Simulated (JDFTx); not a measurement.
## A series of single points on NaH

System: NaH (Fm-3m, 2 atoms in the cell).
Method: Kohn-Sham DFT of a periodic cell, LDA, PseudoDojo-SR-LDA-0.4.1-standard, no spin polarisation (JDFTx 1.7.0 (patched build)).

The 7 runs differ only in the geometry, by an even scaling of the cell at fixed fractional positions. The structure derives from an entry of the Crystallography Open Database.

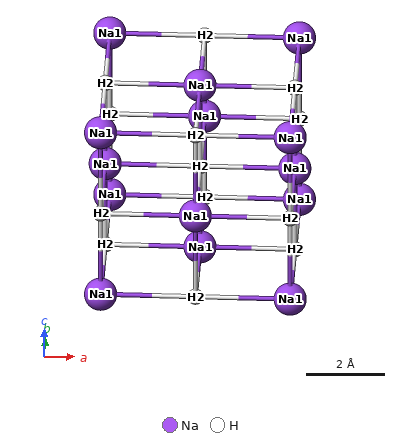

Figure 1. The structure of run 4 (ball-and-stick view of the cell 4 times as large as that of the calculation, set on its symmetry axes, seen at an oblique angle; atoms are numbered from 1 in the order of the input). An atom can appear more than once, as a periodic image.

### Input of run 4
```
lattice \
    0.0000000000     4.6109317441     4.6109317441 \
    4.6109317441     0.0000000000     4.6109317441 \
    4.6109317441     4.6109317441     0.0000000000
coords-type Cartesian
ion Na     0.0000000000     0.0000000000     0.0000000000 1
ion H      4.6109317441     4.6109317441     4.6109317441 1

ion-species pseudo/Na.upf
ion-species pseudo/H.upf
elec-cutoff 44 352
elec-ex-corr lda-PW
kpoint-folding 9 9 9
elec-smearing Fermi 0.0018374661
elec-n-bands 10
electronic-SCF nIterations 100 energyDiffThreshold 1e-09
electronic-minimize nIterations 30 energyDiffThreshold 1e-7
forces-output-coords Cartesian

dump-name run.$VAR
dump End Ecomponents EigStats BandEigs Kpoints Forces Stress
```

Command:
```bash
jdftx -c 1 -i NaH.in -o NaH.out
```

Lattice vectors (Å) and fractional positions of run 4:
```
   0.000000    2.440000    2.440000
   2.440000    0.000000    2.440000
   2.440000    2.440000    0.000000
Na  0.000000  0.000000  0.000000
H   0.500000  0.500000  0.500000
```

Run 3 differs from it as follows:
```diff
-    0.0000000000     4.6109317441     4.6109317441 \
-    4.6109317441     0.0000000000     4.6109317441 \
-    4.6109317441     4.6109317441     0.0000000000
+    0.0000000000     4.5799849609     4.5799849609 \
+    4.5799849609     0.0000000000     4.5799849609 \
+    4.5799849609     4.5799849609     0.0000000000
-ion H      4.6109317441     4.6109317441     4.6109317441 1
+ion H      4.5799849609     4.5799849609     4.5799849609 1
```

### Results, with one run withheld

```csv
run,volume per atom (Å³),"free energy per atom, from the lowest run given (meV)",pressure (GPa),gap on the mesh (eV)
1,13.655,0.00,−1.39,3.78
2,13.946,2.92,−1.83,3.74
3,14.236,?,?,?
4,14.527,10.97,−2.59,3.67
5,14.817,15.96,−2.92,3.64
6,15.108,21.51,−3.21,3.61
7,15.398,27.56,−3.47,3.57
```

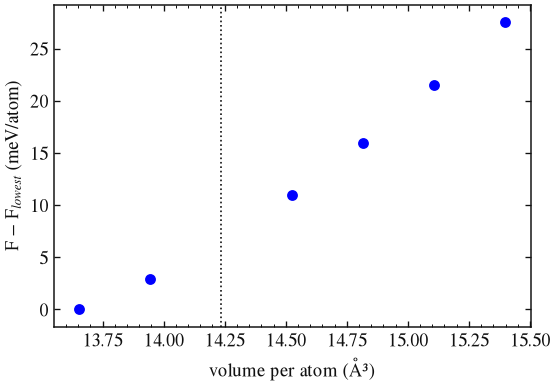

Figure 2. Free energy per atom of the runs given; the dotted line marks run 3.

What should run 3 give?

A cubic polynomial in V^(−2/3) (the Birch–Murnaghan form), fitted to the 6 runs given, misses them by at most 0.01 meV per atom. With x = V^(−2/3) − 0.16776 Å⁻², it reads F = 11.403 − 2127 x + 77513 x² − 67043 x³ (meV per atom). At run 3 it gives 6.59 meV per atom, and the run itself gives 6.60. The slope of the fit gives a pressure −dF/dV of −2.23 GPa there, and the run prints −2.23 GPa. The fit has no minimum inside this range. The gap on the mesh goes, without turning, from 3.78 eV in run 1 to 3.57 eV in run 7; run 3 has 3.71 eV. These are gaps of this functional on this mesh, which can miss the band edges; they aren't the measured gap.

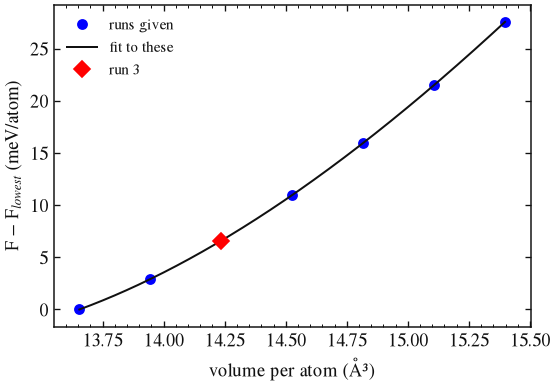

Figure 3. The fit and the withheld run.

### Some lines of the output (run 3)
```
[...]
unit cell volume = 192.142
     Etot =      -46.2044139505303946
        F =      -46.2044139505303946
	HOMO-LUMO gap: +0.136243
	Optical gap  : +0.163900 at state 9 ( [ +0.000000 +0.111111 -0.444444 ] spin 0 )
```

Cost: 7 timed runs behind this (LDA equation of state; inputs of 2 atoms) took 13 to 15 s of wall time each (median 14 s), on one thread of Intel Xeon 6975P-C (Granite Rapids). The hosts were shared, so the times are rough.
